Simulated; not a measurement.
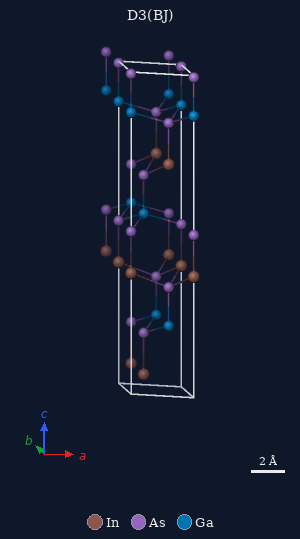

Crystalline InGaAs$_{2}$ (set up in R3m), relaxed (cell and atoms) with several dispersion corrections. The picture shows the result with D3(BJ). The picture is a ball-and-stick view of the conventional cell (3 times the calculation's cell), repeated 1 × 2 × 1 with one cell outlined, seen slightly off an axis. Lengths and directions refer to the drawn axes.

Computed with an electronic-structure code: PBEsol, built-in PAW. Set-up: plane-wave cutoff 420 eV; k-point mesh 7 × 7 × 7; occupations fermi-dirac; smearing width 0.05 eV; no spin polarisation; cell and atoms relaxed; force threshold 0.01 eV/Å.

```
dispersion correction  volume (Å³/atom)  a (Å)   c (Å)
               D3(BJ)            24.647  4.110  20.219
                   D4                 ?      ?       ?
           D3(BJ)-ATM            24.727  4.115  20.239
                 none            25.428  4.154  20.416
```

Q: Estimate the missing row from the others, and compare with the calculation.

A: With D4 the volume falls between D3(BJ)-ATM (24.727) and none (25.428). The calculation gives 24.893 Å³/atom (a = 4.124 Å, c = 20.281 Å). In order of volume: D3(BJ) < D3(BJ)-ATM < D4 < none; the spread is 3.2 %.

Whether another phase lies lower wasn't checked.

Timing: 4 timed runs behind this (inputs of 4 atoms) took 48 to 58 s of wall time each, on 2 threads of Arm Neoverse V2. Among them: PBEsol+D3(BJ) cell relaxation, 48 s; PBEsol cell relaxation, 48 s; PBEsol+D4 cell relaxation, 54 s. This isn't a like-for-like benchmark. The hosts were shared, so the times are rough. The program was a development build.
